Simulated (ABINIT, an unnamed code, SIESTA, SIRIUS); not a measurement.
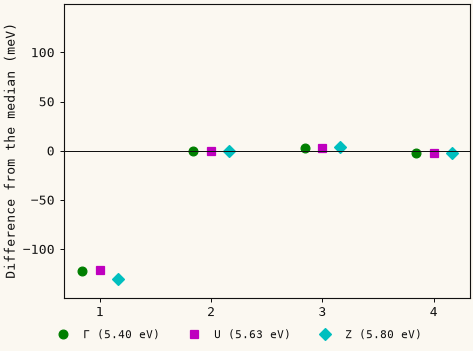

Lowest conduction level at each named k point, counted from the valence-band top at Γ, for CaCl2, space group Pnnm, 6 atoms in the cell; a = 6.24 Å, b = 6.43 Å, c = 4.20 Å, α = 90.00°, β = 90.00°, γ = 90.00°. Four programs ran PBE (no spin polarisation, no spin-orbit coupling) on the same cell and 5×4×6 k mesh. The plot shows each result less the median of the plane-wave and all-electron runs, which the legend gives. In reduced coordinates of the cell that was run, U is (0, 0.5, 0.5) and Z is (0, 0.5, 0).

The programs are ABINIT, the unnamed code, SIESTA and SIRIUS LAPW. Which number lies farthest out, and which program is it likely to be?

Number 1, off by −130 meV at Z; it is SIESTA (local basis). The numbers: 1 SIESTA; 2 ABINIT; 3 SIRIUS LAPW; 4 the unnamed code.

The plane-wave and all-electron programs (unnamed code, SIRIUS LAPW and ABINIT) agree within 6 meV at these points. SIESTA departs by up to −130 meV (at Z).

| program | kind | valence electrons | Γ (eV) | U (eV) | Z (eV) |
| --- | --- | --- | --- | --- | --- |
| SIESTA | local basis | 48 | 5.275 | 5.508 | 5.671 |
| ABINIT | plane waves | 48 | 5.397 | 5.629 | 5.801 |
| SIRIUS LAPW | all-electron | – | 5.400 | 5.632 | 5.805 |
| unnamed code | plane waves | 48 | 5.395 | 5.627 | 5.799 |

Settings. PseudoDojo 0.4 standard (PBE files), Fermi-Dirac smearing of 0.05 eV (SIESTA 5.4.2). JTH PAW PBE v2.0, 680 eV cutoff, Fermi-Dirac smearing of 0.05 eV (ABINIT). all-electron FP-LAPW, Fermi-Dirac smearing of 0.05 eV (SIRIUS 7.12.0). Unnamed-code PAW, 420 eV cutoff, Fermi-Dirac smearing of 0.05 eV (unnamed code).

LDA, GGA and most meta-GGA functionals understate gaps. SIESTA: the basis of atomic orbitals isn't converged, which shifts gaps and empty levels.

Wall time with 6 atoms in the input: PBE single point in the unnamed code, 13 s on 2 threads. Time covers all that its run computed. The hosts were shared, and the unnamed code was a development build.
